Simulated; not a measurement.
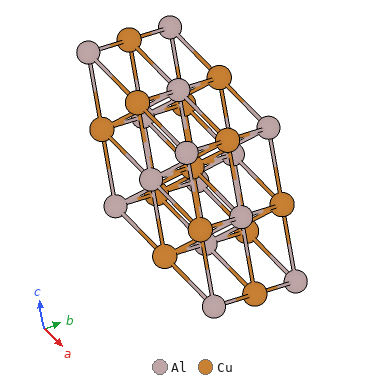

System: AlCu, space group Pm-3m (No. 221). The picture shows the cell.

The given structure:
```yaml
crystal:
  lattice:
    - [-2.95600, 2.95600, 2.95600]
    - [2.95600, -2.95600, 2.95600]
    - [2.95600, 2.95600, -2.95600]
  atoms:
    - { symbol: Al, position: [0.50000, 0.50000, 0.00000] }
    - { symbol: Al, position: [0.00000, 0.00000, 0.00000] }
    - { symbol: Al, position: [0.00000, 0.50000, 0.50000] }
    - { symbol: Al, position: [0.50000, 0.00000, 0.50000] }
    - { symbol: Cu, position: [0.50000, 0.50000, 0.50000] }
    - { symbol: Cu, position: [0.00000, 0.00000, 0.50000] }
    - { symbol: Cu, position: [0.00000, 0.50000, 0.00000] }
    - { symbol: Cu, position: [0.50000, 0.00000, 0.00000] }
```

Computed with an electronic-structure code: one atom of a crystal moved along a line, all else fixed, by plane-wave density functional theory with PAW datasets, free energies less that of the undisturbed cell, pressure positive in compression; scalar-relativistic. Level: PBEsol, no spin polarisation.

```json
{"setting": "wave cutoff", "value": "420 eV"}
{"setting": "k mesh", "value": "14×14×14"}
{"setting": "occupations", "value": "Gaussian"}
{"setting": "smearing width", "value": "0.15 eV"}
{"setting": "k shift", "value": "(0, 0, 0) (mesh steps)"}
{"setting": "start", "value": "relaxed"}
{"setting": "moved atom", "value": "1"}
{"setting": "direction", "value": "(0.7071, 0.7071, 0) (Cartesian unit vector)"}
```

What does the calculation give for the energy change, force along the direction (sum over moved atoms) and pressure against displacement? The displacement takes the values −0.20, −0.10, 0.00, 0.15 Å.

The energy rises on both sides of the starting structure, which is therefore the lowest of these points. The energy change is 0.1365 eV/cell at displacement −0.20 Å and 0.0759 eV/cell at 0.15 Å; the lowest computed point is at displacement 0.00 Å (0.0000 eV/cell), and no other minimum shows among the points. The force along the direction (sum over moved atoms) falls from 1.40 eV/Å at displacement −0.20 Å to −1.03 eV/Å at 0.15 Å, and changes sign near 0.00 Å. The pressure goes from 0.670 GPa at displacement −0.20 Å to 0.367 GPa at 0.15 Å, not monotonically, with a low of −0.019 GPa at 0.00 Å.

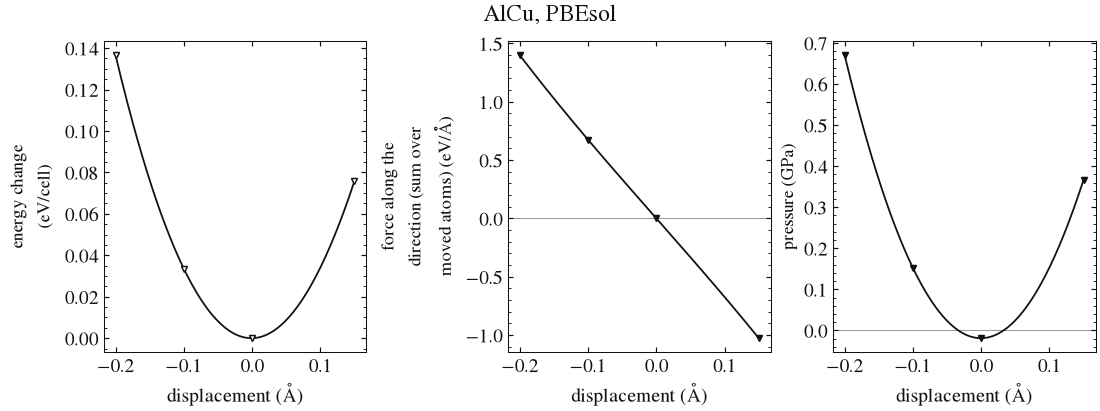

Time and hardware: 3 of the runs behind this (PBEsol single point; inputs of 8 atoms) took 42 to 68 s of wall time each, on 1 to 2 threads of AMD EPYC (Zen 3) or AMD EPYC 9R45 (Zen 5). Launch command of the longest: `dft run input.yaml --threads 1 --pin off --max-ram 2560MiB --backend cpu --events-out ev --progress --plain --runs-dir out`. The hosts were shared, and the program was a development build.
